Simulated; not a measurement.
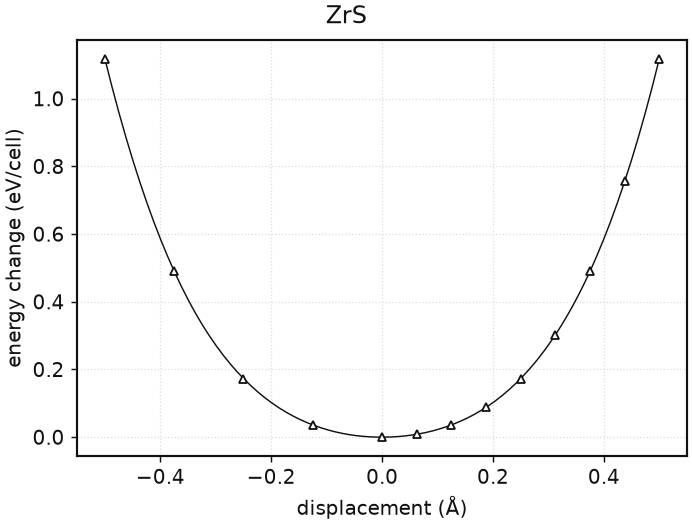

The picture above shows the energy change against displacement for ZrS, space group Fm-3m (No. 225).

Starting cell:
```yaml
crystal:
  lattice:
    - [0.00000, 2.62500, 2.62500]
    - [2.62500, 0.00000, 2.62500]
    - [2.62500, 2.62500, 0.00000]
  atoms:
    - { symbol: Zr, position: [0.00000, 0.00000, 0.00000] }
    - { symbol: S, position: [0.50000, 0.50000, 0.50000] }
```

Calculation: all atoms of one element of a crystal moved along a line, all else fixed, by plane-wave density functional theory with PAW datasets, free energies less that of the undisturbed cell, pressure positive in compression; scalar-relativistic. Level: PBEsol, no spin polarisation.

- wave cutoff: 420 eV
- k mesh: 16×16×16
- occupations: Gaussian
- smearing width: 0.15 eV
- k shift: (0, 0, 0) (mesh steps)
- start: as given
- moved element: Zr
- direction: (1, 0, 0) (Cartesian unit vector)

The points at displacement −0.375, −0.125, 0.25 and 0.5 follow from computed ones by symmetry.

From this curve and the settings, what does the calculation give for the force along the direction (sum over moved atoms) and pressure at the same points?

The force along the direction (sum over moved atoms) falls from 6.7 eV/Å at displacement −0.5000 Å to −6.7 eV/Å at 0.5000 Å, and changes sign near 0.00 Å. The pressure goes from 11.0 GPa at displacement −0.5000 Å to 11.0 GPa at 0.5000 Å, not monotonically, with a low of −6.5 GPa at 0.0000 Å, and changes sign near −0.31 Å and 0.32 Å.

```csv
displacement (Å),force along the direction (sum over moved atoms) (eV/Å),pressure (GPa)
-0.5000,6.7,11.0
-0.3750,3.6,2.6
-0.2500,1.7,-2.6
-0.1250,0.6,-5.5
0.0000,0.0,-6.5
0.0625,-0.3,-6.2
0.1250,-0.6,-5.5
0.1875,-1.1,-4.3
0.2500,-1.7,-2.6
0.3125,-2.5,-0.3
0.3750,-3.6,2.6
0.4375,-5.0,6.4
0.5000,-6.7,11.0
```

Limits of the calculation: reference crystal is not relaxed.

Timing: 9 of the runs behind this (PBEsol single point; inputs of 2 atoms) took 6 to 43 s of wall time each (median 33 s), on one thread of Arm Neoverse V1 or Intel Xeon at 2.5 GHz (Skylake/Cascade Lake). Launch command: `dft run input.yaml --threads 1 --pin off --max-ram 2560MiB --backend cpu --events-out ev --progress --plain --runs-dir out`. The hosts were shared, so the times are rough. The program was a development build.
